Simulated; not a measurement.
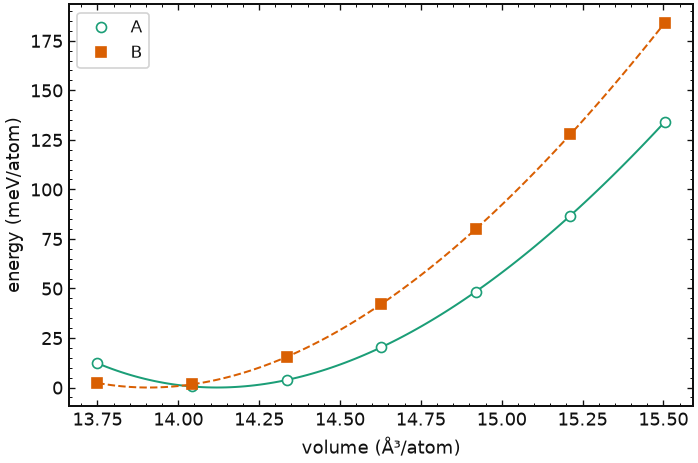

The figure compares two calculations of the energy against volume, each curve from its own zero. The first is for Ir, space group P6_3/mmc (No. 194).

The cell holds 2 atoms.

Calculation: plane-wave DFT, no spin polarisation; energies at scaled volumes of the given cell, shape and fractions fixed, counted from the fit's minimum, third-order Birch-Murnaghan fit. Level: PBEsol.

k mesh 11×11×6; occupations Fermi–Dirac; smearing width 0.05 eV; potentials built-in PAW; wave cutoff 420 eV; density cutoff 1680 eV.

In the second, the level changes from PBEsol to LDA.

**Which of A and B is the second calculation, and what did the change do?**

B. The equilibrium volume falls from 14.12 to 13.91 Å³/atom (−1.5 %) and the bulk modulus rises from 383 to 402 GPa (+5.0 %).

For both, limits of the calculation: the atomic fractions, and in a volume scan the shape, are frozen while scaling, which makes layered, chain and framework solids too stiff.

V0 and the bulk modulus come from third-order Birch–Murnaghan fits.

Time and hardware: 16 timed runs behind this (inputs of 2 atoms) needed 1.2 to 13 s of wall time each (median 1.7 s), on one thread of Intel Xeon at 2.3 GHz. The hosts were shared, so the times are rough. The program was a development build.
